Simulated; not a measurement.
**Two runs on BaTiO₃**

System: BaTiO₃ (10 atoms in the cell).
Method of run A: DFT PBE, scalar-relativistic, plane waves, PAW, no spin polarisation.

The structure derives from an entry of the Crystallography Open Database. Text and figures count atoms from 1; the logs count them from 0 in places.

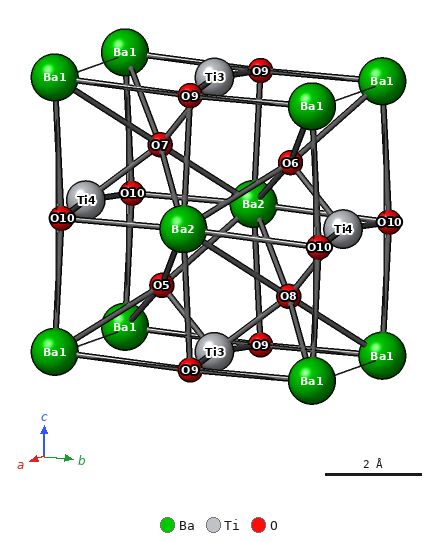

Figure 1. The structure (ball-and-stick view of the cell of the calculation, seen slightly off an axis; atoms are numbered from 1 in the order of the input). An atom can appear more than once, as a periodic image.

**Input file, run A**
```yaml
crystal:
  lattice:
    - [-3.9853536613, 0.0, 0.0]
    - [0.0, 3.9853536613, 4.201807246]
    - [0.0, 3.9853536613, -4.201807246]
  atoms:
    - { symbol: Ba, position: [0.0003692027, 0.9931593846, 0.0068406154] }
    - { symbol: Ba, position: [0.0003692027, 0.4931593846, 0.5068406154] }
    - { symbol: Ti, position: [0.5270194601, 0.4845403344, 0.0154596656] }
    - { symbol: Ti, position: [0.5270194601, 0.9845403344, 0.5154596656] }
    - { symbol: O, position: [0.485000469, 0.2689248873, 0.2310751127] }
    - { symbol: O, position: [0.485000469, 0.7689248873, 0.7310751127] }
    - { symbol: O, position: [0.4717659546, 0.2586876968, 0.7413123032] }
    - { symbol: O, position: [0.4717659546, 0.7586876968, 0.2413123032] }
    - { symbol: O, position: [0.9592257015, 0.5086876968, 0.9913123032] }
    - { symbol: O, position: [0.9592257015, 0.0086876968, 0.4913123032] }
basis:
  ecutwfc: 420
kpoints:
  mp_grid: { grid: [8, 6, 6] }
hamiltonian:
  xc: pbe
scf:
  occupations: { method: gaussian, width: 0.05 }
output:
  forces: true
  stress: true
  eigenvalues: true
```

Command:
```bash
dft run input.yaml --threads 2 --pin off --max-ram 5120MiB --backend cpu --events-out ev --progress --plain --runs-dir out
```

Hardware: 2 threads of Arm Neoverse V2, 24 GiB of memory available, shared host.

**Output, shortened to warnings, some set-up lines, iterations and results (run A)**
```
Basis set: ecut = 420 eV, 2623 PW (Γ), exchange–correlation on 54×80×80 points (8 copies of the dense FFT grid, shifted against one another)
Symmetry: 4 space group operations
k-points: 89 of 288 (time reversal used)
Initial density: superposition of atomic densities (neutral atoms: chi_scale 0, normalization atom), corrected by the library's trained network
[...]
SCF iter   1: F=—  HF=-20319.007352 eV  |F-HF|=—  |Δ(HF+E_count)|=         —  Δρ=1.57e-3  dr2=1.63e-3  ethr=1.77e-3  ⟨swp⟩=7.2  Hψ=19639  notcnv=0
SCF iter   2: F=—  HF=-20319.007396 eV  |F-HF|=—  |Δ(HF+E_count)|=   4.35e-5  Δρ=8.03e-4  dr2=4.39e-4  ethr=2.03e-6  ⟨swp⟩=2.0  Hψ=8692  notcnv=0  defer=9
SCF iter   3: F=—  HF=-20319.007863 eV  |F-HF|=—  |Δ(HF+E_count)|=   4.67e-4  Δρ=2.27e-4  dr2=5.29e-5  ethr=5.48e-7  ⟨swp⟩=3.0  Hψ=7712  notcnv=0
SCF iter   4: F=—  HF=-20319.007716 eV  |F-HF|=—  |Δ(HF+E_count)|=   1.47e-4  Δρ=5.43e-5  dr2=4.70e-6  ethr=6.61e-8  ⟨swp⟩=2.0  Hψ=7534  notcnv=0
SCF iter   5: F=—  HF=-20319.007716 eV  |F-HF|=—  |Δ(HF+E_count)|=   6.57e-7  Δρ=1.89e-5  dr2=6.10e-7  ethr=5.87e-9  ⟨swp⟩=2.4  Hψ=7156  notcnv=0
SCF iter   6: F=-20319.007717 eV  HF=-20319.007717 eV  |F-HF|=9.86e-9  |Δ(HF+E_count)|=   2.09e-7  Δρ=4.45e-6  dr2=2.89e-8  ethr=1.25e-10  ⟨swp⟩=8.6  Hψ=17709  notcnv=0
SCF 1 converged in 6 iterations: F = -20319.007717 eV  dr2 = 2.89e-8
SCF converged after 6 iterations
Free energy (F): -20319.007717 eV
Harris-Foulkes:  -20319.007717 eV  (|F-HF|=9.86e-9)
Internal energy: -20319.007717 eV  (E = F + TS)
E sigma→0 (E₀):  -20319.007717 eV
Fermi energy:    11.185129 eV
--- Per-component energies (eV) ---
  E_band       = -320.661526
  E_kinetic    = 1943.686777
  E_local      = -4423.664723  (includes V_loc(G=0)·N_el)
  E_nonlocal   = 408.982449
  E_hartree    = 1731.644402
  E_xc         = -982.847716
  E_vxc        = -1092.031878  (∫ρ·V_xc dr)
  E_paw        = -13491.017983  (= ΣΔE_a)
  E_vpaw       = -620.942635  (= ΣTr[D̂ρ^β])
  E_aug_tail   = 0.014931  (compensation charges beyond the density's cutoff)
  E_ewald      = -5505.805853
  E_smearing   = -0.000000  (= −TS)
  E_closure    = -0.000000  (closes the sum)
  Σ components = -20319.007717   (vs F -20319.007717, Δ=0.00e0)
--- Forces (eV/Å), atoms counted from 1 ---
  atom   1  Ba    -0.07969844    -0.00000000     0.03832246
  atom   2  Ba    -0.07969844    -0.00000000     0.03832246
  atom   3  Ti     1.99072890     0.00000000     0.22496665
  atom   4  Ti     1.99072890     0.00000000     0.22496665
  atom   5  O     -0.04365698     0.00000000    -0.37857899
  atom   6  O     -0.04365698     0.00000000    -0.37857899
  atom   7  O     -0.07586101    -0.00000000    -0.00617957
  atom   8  O     -0.07586101    -0.00000000    -0.00617957
  atom   9  O     -1.79148904     0.00000000     0.12147650
  atom  10  O     -1.79148904     0.00000000     0.12147650
  max |Σ_I F_I| component: 4.69e-5 eV/Å
--- Stress (GPa, compression-positive) ---
       11.443246       0.000000       0.579410
        0.000000       0.615701       0.000000
        0.579410       0.000000       1.894390
  P = ⅓ Tr σ = 4.6511 GPa (46.511 kbar)
```

Run B used a changed input.

**The two runs side by side**

```csv
quantity,run A,run B
outcome,converged,converged
free energy per atom (eV),−2031.9008,−2031.9054
gap on the mesh (eV),2.75,3.02
pressure (GPa),4.65,4.53
largest force (eV/Å),2.003,2.031
SCF iterations,6,6
irreducible k-points,89,5
plane waves at Γ,2623,2623
wall time (shared host),27 s,2.1 s
```

What was changed in the input?

The change (lines with − go, lines with + come):
```diff
-  mp_grid: { grid: [8, 6, 6] }
+  mp_grid: { grid: [3, 2, 2], shift: [0.5, 0.5, 0.5] }
```

The free energy of run B is 4.6 meV per atom lower, which measures how much it depends on this numerical setting. The gap on the mesh goes from 2.75 to 3.02 eV. The largest force goes from 2.003 to 2.031 eV/Å. The number of SCF iterations is the same. The irreducible k-points go from 89 to 5. On the same kind of shared host run B took about 0.078 times as long.

**Output, shortened to warnings, some set-up lines, iterations and results (run B)**
```
Basis set: ecut = 420 eV, 2623 PW (Γ), exchange–correlation on 54×80×80 points (8 copies of the dense FFT grid, shifted against one another)
Symmetry: 4 space group operations
k-points: 5 of 12 (time reversal used)
Initial density: superposition of atomic densities (neutral atoms: chi_scale 0, normalization atom), corrected by the library's trained network
[...]
SCF iter   1: F=—  HF=-20319.053187 eV  |F-HF|=—  |Δ(HF+E_count)|=         —  Δρ=1.59e-3  dr2=1.73e-3  ethr=1.77e-3  ⟨swp⟩=6.8  Hψ=1079  notcnv=0
SCF iter   2: F=—  HF=-20319.053221 eV  |F-HF|=—  |Δ(HF+E_count)|=   3.38e-5  Δρ=8.32e-4  dr2=5.44e-4  ethr=2.16e-6  ⟨swp⟩=2.0  Hψ=493  notcnv=0  defer=1
SCF iter   3: F=—  HF=-20319.053674 eV  |F-HF|=—  |Δ(HF+E_count)|=   4.53e-4  Δρ=2.46e-4  dr2=6.18e-5  ethr=6.81e-7  ⟨swp⟩=2.8  Hψ=416  notcnv=0
SCF iter   4: F=—  HF=-20319.053526 eV  |F-HF|=—  |Δ(HF+E_count)|=   1.48e-4  Δρ=6.27e-5  dr2=6.07e-6  ethr=7.72e-8  ⟨swp⟩=2.0  Hψ=424  notcnv=0
SCF iter   5: F=—  HF=-20319.053526 eV  |F-HF|=—  |Δ(HF+E_count)|=   4.50e-7  Δρ=2.16e-5  dr2=7.61e-7  ethr=7.58e-9  ⟨swp⟩=2.0  Hψ=430  notcnv=0
SCF iter   6: F=-20319.053527 eV  HF=-20319.053527 eV  |F-HF|=1.68e-8  |Δ(HF+E_count)|=   2.85e-7  Δρ=4.72e-6  dr2=2.87e-8  ethr=1.25e-10  ⟨swp⟩=7.4  Hψ=1049  notcnv=0
SCF 1 converged in 6 iterations: F = -20319.053527 eV  dr2 = 2.87e-8
SCF converged after 6 iterations
Free energy (F): -20319.053527 eV
Harris-Foulkes:  -20319.053527 eV  (|F-HF|=1.68e-8)
Internal energy: -20319.053527 eV  (E = F + TS)
E sigma→0 (E₀):  -20319.053527 eV
Fermi energy:    11.276553 eV
--- Per-component energies (eV) ---
  E_band       = -321.089266
  E_kinetic    = 1943.478337
  E_local      = -4423.145956  (includes V_loc(G=0)·N_el)
  E_nonlocal   = 408.947242
  E_hartree    = 1731.255963
  E_xc         = -982.827846
  E_vxc        = -1092.010842  (∫ρ·V_xc dr)
  E_paw        = -13490.970341  (= ΣΔE_a)
  E_vpaw       = -620.888111  (= ΣTr[D̂ρ^β])
  E_aug_tail   = 0.014926  (compensation charges beyond the density's cutoff)
  E_ewald      = -5505.805853
  E_smearing   = -0.000000  (= −TS)
  E_closure    = 0.000000  (closes the sum)
  Σ components = -20319.053527   (vs F -20319.053527, Δ=0.00e0)
--- Forces (eV/Å), atoms counted from 1 ---
  atom   1  Ba    -0.06506324    -0.00000000     0.05420430
  atom   2  Ba    -0.06506324    -0.00000000     0.05420430
  atom   3  Ti     2.00350465     0.00000000     0.33420728
  atom   4  Ti     2.00350465     0.00000000     0.33420728
  atom   5  O     -0.02121332     0.00000000    -0.41280013
  atom   6  O     -0.02121332     0.00000000    -0.41280013
  atom   7  O     -0.08489476     0.00000000    -0.03586946
  atom   8  O     -0.08489476     0.00000000    -0.03586946
  atom   9  O     -1.83234533     0.00000000     0.06027785
  atom  10  O     -1.83234533     0.00000000     0.06027785
  max |Σ_I F_I| component: 3.97e-5 eV/Å
--- Stress (GPa, compression-positive) ---
       11.696166       0.000000       0.522958
        0.000000       0.338089       0.000000
        0.522956       0.000000       1.558645
  P = ⅓ Tr σ = 4.5310 GPa (45.310 kbar)
```

For run B: These settings are looser than, or depart from, a standard set-up, so the numbers are not reference values for this system. The mesh needn't hold the band edges, so the true gap of this method can differ.
